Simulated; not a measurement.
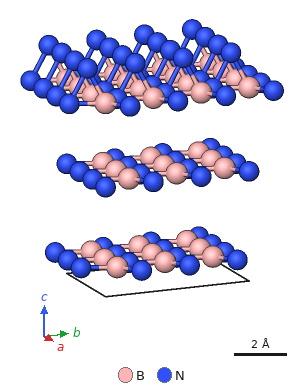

Starting structure of a slab of composition B₃N₄ (cut from the R3m phase). The picture is a ball-and-stick view of the 3 × 3 repeat of the cell, outlined in the plane, without the vacuum, seen slightly off an axis.

Case: N put at a bridge B-N site. The slab is the (0 0 1) face of BN with N on it. 2 atoms are held fixed.

Computed with DFT PBE+D3(BJ), scalar-relativistic, plane waves, PAW.

Input
```yaml
crystal:
  lattice:
    - [2.5061138137, 0.0, 0.0]
    - [-1.2530569069, 2.1703582275, 0.0]
    - [0.0, 0.0, 25.5926876598]
  atoms:
    - { symbol: B, position: [0.6666666667, 0.3333333333, 0.3321261179] }
    - { symbol: "N", position: [0.3333333333, 0.6666666667, 0.3322402185] }
    - { symbol: B, position: [0.3333333333, 0.6666666667, 0.4620997201] }
    - { symbol: "N", position: [0.0, 0.0, 0.4621445588] }
    - { symbol: B, position: [0.0, 0.0, 0.5919331885] }
    - { symbol: "N", position: [0.6666666667, 0.3333333333, 0.5920079078] }
    - { symbol: "N", position: [0.8333333333, 0.6666666667, 0.6459295599], spin: 3.0 }
basis:
  ecutwfc: 420
kpoints:
  mp_grid: { grid: [12, 12, 1] }
hamiltonian:
  xc: pbe
  dispersion: d3bj
scf:
  occupations: { method: gaussian, width: 0.05 }
output:
  forces: true
  eigenvalues: true
  populations: true
  write_density: true
  write_potential: true
  elf: true
  volumetric_format: npy
magnetization:
  spin_polarized: true
relax:
  adjacent_minimum: "off"
  f_tol: 0.03
  max_steps: 70
  constraints: [{ sites: [0, 1] }]
efield:
  axis: 3
  dipole_correction: true
  ramp_width: 0.04
```

Run as
```bash
dft run input.yaml --threads 1 --pin off --max-ram 2560MiB --backend cpu --events-out ev --progress --plain --runs-dir out
```

Q: Predict the outcome.

A: The energy falls by 0.306 eV per cell of the calculation in 6 geometry steps. Largest force component left free by the constraints: 2.5 eV/Å at the start, 0.0096 eV/Å at the end. The atom that moves furthest is N6 (0.19 Å at 29° to the normal (−c side)). Largest moves by element: N 0.19 Å, B 0.13 Å. The cell stays as it was. Some distances before and after: B5–N7 1.560 → 1.484 Å, N6–N7 1.558 → 1.620 Å, B5–N6 1.447 → 1.471 Å. Bond angles that change, for instance: B5–N6–N7 103.5° → 92.8°, N6–B5–N7 103.3° → 113.8°, B5–N6–N7 62.4° → 57.4°. The program noted that the starting moments weren't kept. Cost: 8.2 min on 1 thread of Arm Neoverse V1 (shared host), peak memory 0.51 GiB.

History of the run:

| step | E − E(0), meV/atom | largest force component, eV/Å |
| --- | --- | --- |
| 0 | 0.00 | 2.4803 |
| 1 | -22.86 | 1.8893 |
| 2 | -39.96 | 0.8344 |
| 3 | -43.24 | 0.2003 |
| 4 | -43.74 | 0.0443 |
| 5 | -43.76 | 0.0351 |
| 6 | -43.78 | 0.0096 |

The end point in the same view:

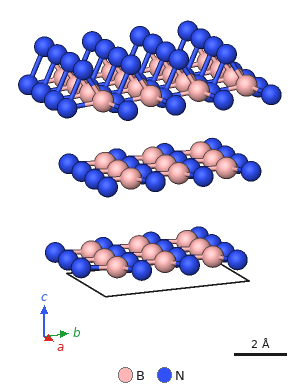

Limits of the set-up: the periodic images lie only 2.5 Å apart, so the values are limited by the cell's size.
